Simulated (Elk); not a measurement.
Field-gradient calculation, with input and output: Al

Al (P6₃/mmc, 2 atoms in the cell), computed with DFT, PBE, all-electron APW+lo, Dirac cores, scalar-relativistic bands, no spin polarisation (Elk 11.2.3 (patched build)).

The structure derives from a Materials Project entry. The run did not end well. It belongs to a series of runs on one base structure; here: finite nucleus.

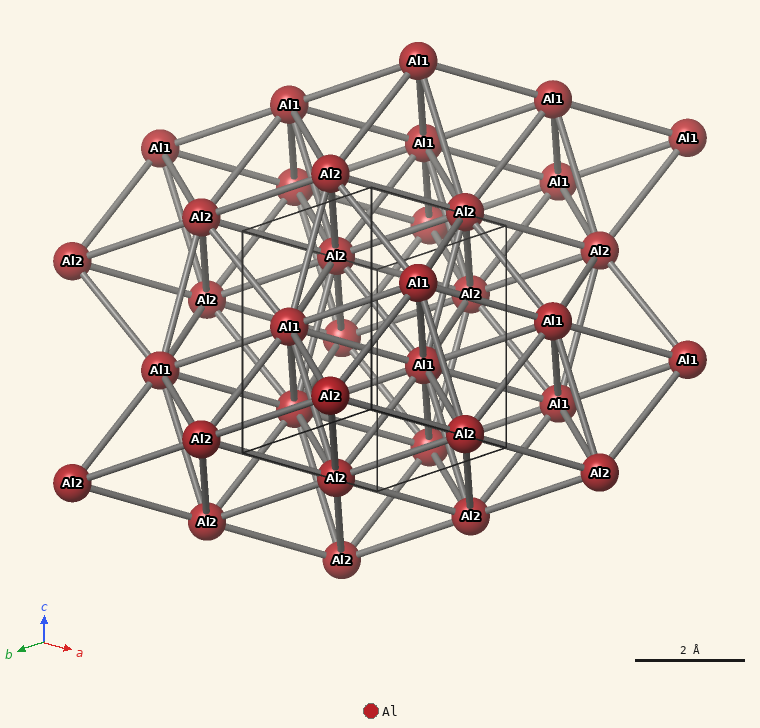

*The structure as given in the input (ball-and-stick view of the cell of the calculation, repeated 3 × 3 × 2, seen at an oblique angle; atoms are numbered from 1 in the order of the input).*

Near neighbours in the crystal (not all of them lie inside the picture): Al has 12 Al at 2.81 to 2.93 Å.

### What the run reported

- outcome: not converged
- space group (tolerance 0.01 Å): P6₃/mmc (194)
- total energy: −485.640945 hartree
- Fermi energy: 0.268685 hartree
- gap on the k-point mesh: none (states at the Fermi level)
- hardware: 1 CPU thread, shared host
- wall time: 5 min
- peak memory: 0.08 GiB

### What went wrong

The run did not converge. Its last values are not results. The program warns: failed to reach self-consistency after 120 loops; core states of species 1 leak from the muffin-tin; forces by the species files' one radial function for each l from d on can be 45 meV/Angstrom off; nxlo 2 with lorbcnd mends it; forces or DFT+U at lmaxo under 8 : 7 silicon's forces are 2 per cent off at 6: type lmaxo 8 and lmaxapw 10; forces can be off the total's slope: 2 to 8 per cent in diamond at rgkmax 7 and under, 4e-4 Ha/bohr in iron by PBE: check them with a larger rgkmax.

### Input (elk.in)
```
tasks
  0
  110
  115

xctype
  20

rgkmax
  8.0

gmaxvr
  16.0

lmaxapw
  10

lmaxo
  7

lmaxi
  3

nrmtscf
  2.0

nempty
  8

epspot
  1e-06

epsengy
  1e-05

maxscl
  120

hmaxvr
  6.0

lradstp
  4

swidth
  0.001

tforce
  .true.

ptnucl
  .false.

sppath
  './'

avec
  5.31477035204 0.00000000000 0.00000000000
  -2.65738517602 4.60272614014 0.00000000000
  0.00000000000 0.00000000000 9.19701358963

atoms
  1
  'Al.in'
  2
  0.666666666667 0.333333333333 0.750000000000   0.000 0.000 0.000
  0.333333333333 0.666666666667 0.250000000000   0.000 0.000 0.000

ngridk
  13 13 7
```

### Species file Al.in
```
 'Al'                                       : spsymb
 'aluminium'                                : spname
  -13.0000                                  : spzn
   49184.33496                              : spmass
  0.554700E-06    2.2000    55.3437    400    : rminsp, rmt, rmaxsp, nrmt
   6                                        : nstsp
   1   0   1   2.00000  T                   : nsp, lsp, ksp, occsp, spcore
   2   0   1   2.00000  T
   2   1   1   2.00000  F
   2   1   2   4.00000  F
   3   0   1   2.00000  F
   3   1   1   1.00000  F
   1                                        : apword
    0.1500   0  F                           : apwe0, apwdm, apwve
   0                                        : nlx
   3                                        : nlorb
   0   2                                    : lorbl, lorbord
    0.1500   0  F                           : lorbe0, lorbdm, lorbve
    0.1500   1  F
   1   2                                    : lorbl, lorbord
    0.1500   0  F                           : lorbe0, lorbdm, lorbve
    0.1500   1  F
   1   2                                    : lorbl, lorbord
    0.1500   0  F                           : lorbe0, lorbdm, lorbve
   -2.5562   0  T
```

Run as:
```bash
OMP_NUM_THREADS=1 elk
```

### Standard output
```
┌─────────────────────────────────┐
│ Elk code version 11.2.3 started │
└─────────────────────────────────┘

┌──────────────────┐
│ Current task : 0 │
└──────────────────┘

Info(findsymcrys): atomic basis shift (lattice) :
  0.5000000000       0.000000000      0.5000000000
See GEOMETRY.OUT for new atomic positions

Warning(gndstate): failed to reach self-consistency after 120 loops

Warning(gndstate): core states of species 1 leak from the muffin-tin :   0.4682756472E-03

Warning(wrtlin): forces by the species files' one radial function for each l
 from d on can be 45 meV/Angstrom off; nxlo 2 with lorbcnd mends it

Warning(gndstate): forces or DFT+U at lmaxo under 8 : 7
 silicon's forces are 2 per cent off at 6: type lmaxo 8 and lmaxapw 10

Warning(gndstate): forces can be off the total's slope: 2 to 8 per cent in diamond at rgkmax 7
 and under, 4e-4 Ha/bohr in iron by PBE: check them with a larger rgkmax

┌────────────────────┐
│ Current task : 110 │
└────────────────────┘

Info(mossbauer):
 Mossbauer parameters written to MOSSBAUER.OUT

┌────────────────────┐
│ Current task : 115 │
└────────────────────┘

Info(writeefg): electric field gradient written to EFG.OUT

┌──────────────────┐
│ Elk code stopped │
└──────────────────┘
```

### INFO.OUT (set-up, first and last loops)
```
┌─────────────────────────┐
│ Elk code version 11.2.3 │
└─────────────────────────┘

All units are atomic (Hartree, Bohr, etc.)

┌─────────────────────────────────────────────────┐
│ Ground-state run starting from atomic densities │
└─────────────────────────────────────────────────┘

Lattice vectors :
   5.314770352       0.000000000       0.000000000
  -2.657385176       4.602726140       0.000000000
   0.000000000       0.000000000       9.197013590

Reciprocal lattice vectors :
   1.182212004      0.6825504186      -0.000000000
   0.000000000       1.365100837       0.000000000
   0.000000000      -0.000000000      0.6831766906

Unit cell volume      :    224.9813235
Brillouin zone volume :    1.102536911

Muffin-tin inner radius fraction :   0.1000000000E-01

Nuclei treated as charged spheres

Species : 1 (Al)
 parameters loaded from : Al.in
 name : aluminium
 nuclear charge    :   -13.00000000
 electronic charge :    13.00000000
 atomic mass :    49184.33496
 muffin-tin radius :    2.200000000
 number of radial points in muffin-tin :    797
 inner part over the whole radius :   0.9752617646E-02
 number on inner part of muffin-tin    :    565
 approximate nuclear radius :   0.5839653600E-04
 number of mesh points to nuclear radius :    269
 atomic positions (lattice), magnetic fields (Cartesian) :
  1 :   0.16666667  0.33333333  0.25000000    0.00000000  0.00000000  0.00000000
  2 :  -0.16666667 -0.33333333 -0.25000000    0.00000000  0.00000000  0.00000000

Total number of atoms per unit cell :    2
Total muffin-tin volume :    89.20447620
 ratio of muffin-tin to unit cell volume :   0.3964972506

Spin treatment :
 spin-unpolarised

Number of Bravais lattice symmetries :   24
Number of crystal symmetries         :   24
Crystal has inversion symmetry
Real symmetric eigensolver will be used

k-point grid :     13    13     7
k-point offset :    0.000000000       0.000000000       0.000000000
k-point set is reduced with full crystal symmetry group
Total number of k-points :       84

Muffin-tin radius times maximum |G+k| :    8.000000000
 using average radius
Maximum |G+k| for APW functions       :    3.636363636
Maximum (1/2)|G+k|²                   :    6.611570248
Maximum |G| for potential and density :    16.00000000
Constant for pseudocharge density :    9
 order of it for each species :   16
 order of it for pair densities of each species (exact exchange by exxq0 0: 17) :   13
Radial integration step length :    4

G-vector grid sizes :     28    28    48
Number of G-vectors :    15629

Maximum angular momentum used for
 APW functions            :   10
 outer part of muffin-tin :    7
 inner part of muffin-tin :    3

Total nuclear charge    :   -26.00000000
Total core charge       :    8.000000000
Total valence charge    :    18.00000000
Total excess charge     :    0.000000000
Total electronic charge :    26.00000000

Effective Wigner radius, rₛ :    1.273585688

Number of empty states         :     16
Total number of valence states :     26
Total number of core states    :      8

Third-order local-orbitals added for an l without core states : T
Total number of local-orbitals :     20

Exchange-correlation functional :     20     0     0
 Perdew-Burke-Ernzerhof, Phys. Rev. Lett. 77, 3865 (1996)
 gradient requirement :    1
 generalised gradient approximation (GGA)

Smearing type :    3
 Fermi-Dirac
Smearing width :   0.1000000000E-02
Effective electronic temperature (K) :    315.7750248

Mixing type :    3
 Broyden mixing, J. Phys. A: Math. Gen. 17, L317 (1984)

Kohn-Sham potential initialised from atomic data

┌──────────────────────────────┐
│ Self-consistent loop started │
└──────────────────────────────┘

┌─────────────────┐
│ Loop number : 1 │
└─────────────────┘

Energies :
 Fermi                       :     0.20862462637907
 sum of occupied eigenvalues :     -260.24673398193
 electron kinetic            :      486.34221749146
 core electron kinetic       :      361.91303426172
 Coulomb                     :     -934.95718233925
 Coulomb potential           :     -697.89617470638
 nuclear-nuclear             :     -101.06387284358
 electron-nuclear            :     -972.23061132830
 Hartree                     :      138.33730183263
 Madelung                    :     -586.00909498606
 xc potential                :     -48.692776767008
 exchange                    :     -36.234260698304
 correlation                 :     -1.0283151419045
 electron entropic           :    -0.65643514645670E-04
 total energy                :     -485.87760633151

Density of states at Fermi energy :    17.98501896
 (states/Hartree/unit cell)

Estimated indirect band gap :   0.1989083160E-02
 from k-point 84 to k-point 69
Estimated direct band gap   :   0.1096375851E-01
 at k-point 39

Charges :
 core                        :    8.000000000
 valence                     :    18.00000000
 interstitial                :    3.611789591
 muffin-tins (core leakage)
  species : 1 (Al)
   atom 1                    :    11.19410520     (  0.4865776263E-03)
   atom 2                    :    11.19410520     (  0.4865776263E-03)
 total in muffin-tins        :    22.38821041
 total calculated charge     :    25.99896696
 total charge                :    26.00000000
 error                       :   0.1033043824E-02

┌─────────────────┐
│ Loop number : 2 │
└─────────────────┘

Energies :
 Fermi                       :     0.20914035713417
 sum of occupied eigenvalues :     -260.23940271951
 electron kinetic            :      486.00539036965
 core electron kinetic       :      361.77296585877
 Coulomb                     :     -934.95775536139
 Coulomb potential           :     -697.89494544281
 nuclear-nuclear             :     -101.06387284358
 electron-nuclear            :     -972.23272321024
 Hartree                     :      138.33884069243
 Madelung                    :     -586.01028263998
 xc potential                :     -48.349847646345
 exchange                    :     -36.234391253642
 correlation                 :     -1.0283130485665
 electron entropic           :    -0.65577059702245E-04
 total energy                :     -486.21513487101

Density of states at Fermi energy :    17.95839987
 (states/Hartree/unit cell)

Estimated indirect band gap :   0.2007296097E-02
 from k-point 84 to k-point 69
Estimated direct band gap   :   0.1096365559E-01
 at k-point 39

Charges :
 core                        :    8.000000000
 valence                     :    18.00000000
 interstitial                :    3.611520450
 muffin-tins (core leakage)
  species : 1 (Al)
   atom 1                    :    11.19423978     (  0.4863850857E-03)
   atom 2                    :    11.19423978     (  0.4863850857E-03)
 total in muffin-tins        :    22.38847955
 total calculated charge     :    25.99896814
 total charge                :    26.00000000
 error                       :   0.1031860724E-02

RMS change in Kohn-Sham potential (target) :    36.25296598     (  0.1000000000E-05)
Absolute change in total energy (target)   :   0.3375285395     (  0.1000000000E-04)

[... loops left out ...]

┌───────────────────┐
│ Loop number : 119 │
└───────────────────┘

Energies :
 Fermi                       :     0.26868475132899
 sum of occupied eigenvalues :     -259.26556169532
 electron kinetic            :      486.58050237030
 core electron kinetic       :      361.82739084604
 Coulomb                     :     -934.95043211938
 Coulomb potential           :     -697.73809571621
 nuclear-nuclear             :     -101.06387284358
 electron-nuclear            :     -972.34536436983
 Hartree                     :      138.45880509403
 Madelung                    :     -586.08138426127
 xc potential                :     -48.107968349411
 exchange                    :     -36.242909403426
 correlation                 :     -1.0280409695560
 electron entropic           :    -0.65358925520599E-04
 total energy                :     -485.64094548098

Density of states at Fermi energy :    18.25140584
 (states/Hartree/unit cell)

Estimated indirect band gap :   0.1802042323E-02
 from k-point 39 to k-point 69
Estimated direct band gap   :   0.1091592106E-01
 at k-point 39

Charges :
 core                        :    8.000000000
 valence                     :    18.00000000
 interstitial                :    3.583976338
 muffin-tins (core leakage)
  species : 1 (Al)
   atom 1                    :    11.20801183     (  0.4682756466E-03)
   atom 2                    :    11.20801183     (  0.4682756466E-03)
 total in muffin-tins        :    22.41602366
 total calculated charge     :    25.99909098
 total charge                :    26.00000000
 error                       :   0.9090191259E-03

RMS change in Kohn-Sham potential (target) :   0.5003868716E-04 (  0.1000000000E-05)
Absolute change in total energy (target)   :   0.2273736754E-12 (  0.1000000000E-04)

┌───────────────────┐
│ Loop number : 120 │
└───────────────────┘

Reached self-consistent loops maximum

Energies :
 Fermi                       :     0.26868475132900
 sum of occupied eigenvalues :     -259.26556169533
 electron kinetic            :      486.58050236986
 core electron kinetic       :      361.82739084559
 Coulomb                     :     -934.95043211895
 Coulomb potential           :     -697.73809571587
 nuclear-nuclear             :     -101.06387284358
 electron-nuclear            :     -972.34536436932
 Hartree                     :      138.45880509395
 Madelung                    :     -586.08138426101
 xc potential                :     -48.107968349315
 exchange                    :     -36.242909403411
 correlation                 :     -1.0280409695561
 electron entropic           :    -0.65358925520561E-04
 total energy                :     -485.64094548098

Density of states at Fermi energy :    18.25140584
 (states/Hartree/unit cell)

Estimated indirect band gap :   0.1802042323E-02
 from k-point 39 to k-point 69
Estimated direct band gap   :   0.1091592106E-01
 at k-point 39

Charges :
 core                        :    8.000000000
 valence                     :    18.00000000
 interstitial                :    3.583976338
 muffin-tins (core leakage)
  species : 1 (Al)
   atom 1                    :    11.20801183     (  0.4682756472E-03)
   atom 2                    :    11.20801183     (  0.4682756472E-03)
 total in muffin-tins        :    22.41602366
 total calculated charge     :    25.99909098
 total charge                :    26.00000000
 error                       :   0.9090191272E-03

┌──────────────────────────────┐
│ Self-consistent loop stopped │
└──────────────────────────────┘

Warning : core states of species 1 leak from the muffin-tin :   0.4682756472E-03

Warning : forces by one radial function for each l from d on (see nxlo)

Warning : forces or DFT+U at lmaxo under 8 : 7

Wrote STATE.OUT

Warning : forces can be off the total's slope at a low rgkmax or by a GGA

Forces :
 species :    1 (Al)
  atom :    1
   Hellmann-Feynman          :    -0.00000000    0.00000000    0.00000000
   IBS                       :     0.00000000   -0.00000000   -0.00000000
   total force               :    -0.00000000    0.00000000    0.00000000
   total magnitude           :     0.00000000
  atom :    2
   Hellmann-Feynman          :     0.00000000   -0.00000000    0.00000000
   IBS                       :    -0.00000000    0.00000000   -0.00000000
   total force               :     0.00000000   -0.00000000   -0.00000000
   total magnitude           :     0.00000000
```

### File EVALCORE.OUT
```
Species :    1 (Al), atom :    1
 n =  1, l =  0, k =  1 :   -55.08659817
 n =  2, l =  0, k =  1 :   -3.534301184

Species :    1 (Al), atom :    2
 n =  1, l =  0, k =  1 :   -55.08659817
 n =  2, l =  0, k =  1 :   -3.534301184
```

### File EFG.OUT
```
(electric field gradient tensor is in Cartesian coordinates)


Species :    1 (Al), atom :    1

 EFG tensor :
  0.3423750840E-01 -0.3217948161E-13  0.7001239216E-18
 -0.3217948161E-13  0.3423750840E-01  0.3347236450E-16
  0.7001239216E-18  0.3347236450E-16 -0.6847501681E-01
 trace :   0.6938893904E-16
 eigenvalues :
 -0.6847501681E-01  0.3423750840E-01  0.3423750840E-01


Species :    1 (Al), atom :    2

 EFG tensor :
  0.3423750840E-01 -0.1966651829E-13  0.1954159806E-16
 -0.1966651829E-13  0.3423750840E-01  0.3950583982E-16
  0.1954159806E-16  0.3950583982E-16 -0.6847501681E-01
 trace :   0.5551115123E-16
 eigenvalues :
 -0.6847501681E-01  0.3423750840E-01  0.3423750840E-01
```

### File MOSSBAUER.OUT
```
Species :    1 (Al), atom :    1

 approximate nuclear radius :   0.5839653600E-04
 number of mesh points to nuclear radius :    269
 Thomson radius :   0.6922676088E-03
 number of mesh points to Thomson radius :    393

 Contact density :
  at nuclear center         :    1503.820293
  at nuclear surface        :    1497.201795
  average in nuclear volume :    1499.534382
  at Thomson radius         :    1442.695906
  average in Thomson volume :    1453.282364


Species :    1 (Al), atom :    2

 approximate nuclear radius :   0.5839653600E-04
 number of mesh points to nuclear radius :    269
 Thomson radius :   0.6922676088E-03
 number of mesh points to Thomson radius :    393

 Contact density :
  at nuclear center         :    1503.820293
  at nuclear surface        :    1497.201795
  average in nuclear volume :    1499.534382
  at Thomson radius         :    1442.695906
  average in Thomson volume :    1453.282364
```

### File LINENGY.OUT
```
Species : 1 (Al), atom : 1
 APW functions :
  l = 0, energy derivative = 0 :   0.1500000000
  l = 1, energy derivative = 0 :   0.1500000000
  l = 2, energy derivative = 0 :   0.1500000000
  l = 3, energy derivative = 0 :   0.1500000000
  l = 4, energy derivative = 0 :   0.1500000000
  l = 5, energy derivative = 0 :   0.1500000000
  l = 6, energy derivative = 0 :   0.1500000000
  l = 7, energy derivative = 0 :   0.1500000000
  l = 8, energy derivative = 0 :   0.1500000000
  l = 9, energy derivative = 0 :   0.1500000000
  l = 10, energy derivative = 0 :   0.1500000000
 local-orbital functions :
  l.o. = 1, l = 0, energy derivative = 0 :   0.1500000000
  l.o. = 1, l = 0, energy derivative = 1 :   0.1500000000
  l.o. = 2, l = 1, energy derivative = 0 :   0.1500000000
  l.o. = 2, l = 1, energy derivative = 1 :   0.1500000000
  l.o. = 3, l = 1, energy derivative = 0 :   0.1500000000
  l.o. = 3, l = 1, energy derivative = 0 :   -2.118203341
  l.o. = 4, l = 1, energy derivative = 0 :   0.1500000000
  l.o. = 4, l = 1, energy derivative = 1 :   0.1500000000
  l.o. = 4, l = 1, energy derivative = 2 :   0.1500000000

Species : 1 (Al), atom : 2
 APW functions :
  l = 0, energy derivative = 0 :   0.1500000000
  l = 1, energy derivative = 0 :   0.1500000000
  l = 2, energy derivative = 0 :   0.1500000000
  l = 3, energy derivative = 0 :   0.1500000000
  l = 4, energy derivative = 0 :   0.1500000000
  l = 5, energy derivative = 0 :   0.1500000000
  l = 6, energy derivative = 0 :   0.1500000000
  l = 7, energy derivative = 0 :   0.1500000000
  l = 8, energy derivative = 0 :   0.1500000000
  l = 9, energy derivative = 0 :   0.1500000000
  l = 10, energy derivative = 0 :   0.1500000000
 local-orbital functions :
  l.o. = 1, l = 0, energy derivative = 0 :   0.1500000000
  l.o. = 1, l = 0, energy derivative = 1 :   0.1500000000
  l.o. = 2, l = 1, energy derivative = 0 :   0.1500000000
  l.o. = 2, l = 1, energy derivative = 1 :   0.1500000000
  l.o. = 3, l = 1, energy derivative = 0 :   0.1500000000
  l.o. = 3, l = 1, energy derivative = 0 :   -2.118203341
  l.o. = 4, l = 1, energy derivative = 0 :   0.1500000000
  l.o. = 4, l = 1, energy derivative = 1 :   0.1500000000
  l.o. = 4, l = 1, energy derivative = 2 :   0.1500000000
```

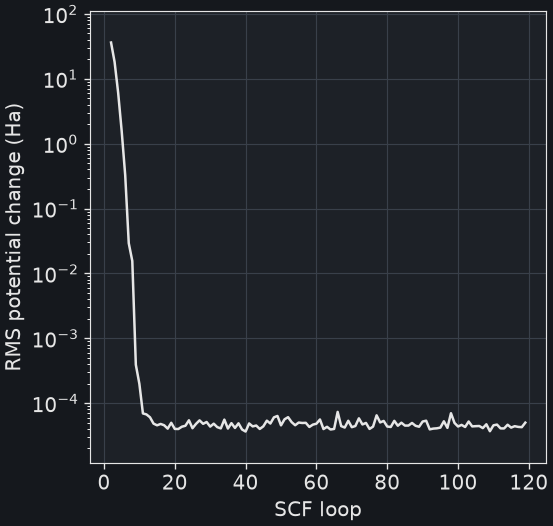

*Convergence of the self-consistent field: RMS potential change against the SCF loop.*

The residual stalls near 4 × 10⁻⁵ and no longer falls.
